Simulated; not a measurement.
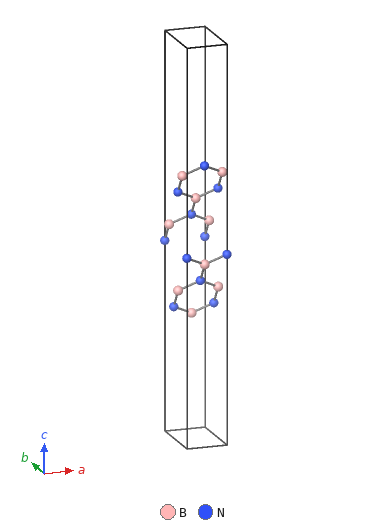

Ball-and-stick drawing of the structure, looking from a general direction. The frame is the simulation cell; atoms at its boundary are shown with their periodic copies. Cell: a = 2.508 Å, b = 3.982 Å, c = 24.700 Å, α = 90.00°, β = 90.00°, γ = 90.00°.

The stoichiometry is BN. Cell content 6 B, 6 N; Z = 6. Coordination numbers (contacts within bonding distance): B 2 to 3 (mean 2.8) and N 2 to 3 (mean 2.8). The bonds build BN chains along [100].

It goes back to a structure based on an entry of the Materials Project, from which, or from its relaxed cell, a slab was cut. Earlier steps of the study may have refined or changed the cell and positions. An electronic-structure calculation with the program was run on it.

At this level of theory the cell isn't at rest (force components up to 2.3 eV/Å), so its distances can differ from those at equilibrium, the more so the softer the solid.

Run time: the LDA single point behind this (12 atoms in its input) needed 34 s of wall time on one thread of Arm Neoverse V2, with a peak memory of 0.44 GiB. The host was shared with other jobs. The program was a development build.
